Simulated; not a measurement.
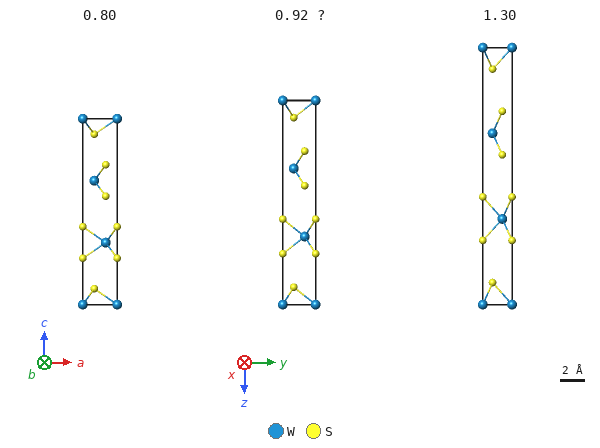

A scan of crystalline WS$_{2}$ (R3m): the ratio of the cell's length along z to its lengths across, counted as 1 for the reference, is changed at fixed volume (a c/a path), with the atoms kept at their fractional coordinates. x, y and z are the Cartesian axes of the input. A ball-and-stick model of the conventional cell (3 times the calculation's cell), seen along the b axis. Lengths and directions refer to the drawn axes.

Theory: DFT r2SCAN, scalar-relativistic, plane waves, PAW. Settings: plane-wave cutoff 500 eV; k-point mesh 12 × 12 × 12; occupations gaussian; smearing width 0.05 eV; no spin polarisation. Energies (free energies at the smearing named) are counted from the cell as listed in its source, which wasn't relaxed.

```csv
axial ratio over its reference value,E − E(ref) (meV/atom)
0.80,314
0.85,170
0.92,?
0.96,9
1.00,0
1.05,22
1.10,77
1.20,276
1.30,575
```

Question: Estimate the missing energy from the other rows, and compare with the calculation.

Answer: A straight line between the two neighbours gives 68 meV/atom. A cubic through the four nearest rows (0.80, 0.85, 0.96, 1.00) gives, with Lagrange weights, (−0.1400)(314) + (0.4655)(170) + (0.9545)(9) + (−0.2800)(0) = 44 meV/atom. The calculation gives 43 meV/atom, so the cubic is 1 meV/atom too high and the straight line 25 meV/atom too high, as the curve bends upwards here.

The whole profile:

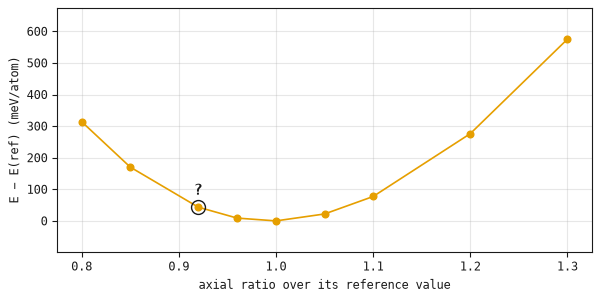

Time and hardware: 9 of the runs behind this (r2SCAN single point; inputs of 3 atoms) needed 57 s to 1.7 min of wall time each (median 72 s), on one thread of Intel Xeon at 2.5 GHz (Skylake/Cascade Lake). Launch command: `dft run input.yaml --threads 1 --pin off --max-ram 2560MiB --backend cpu --events-out ev --progress --plain --runs-dir out`. The hosts were shared, and the program was a development build.
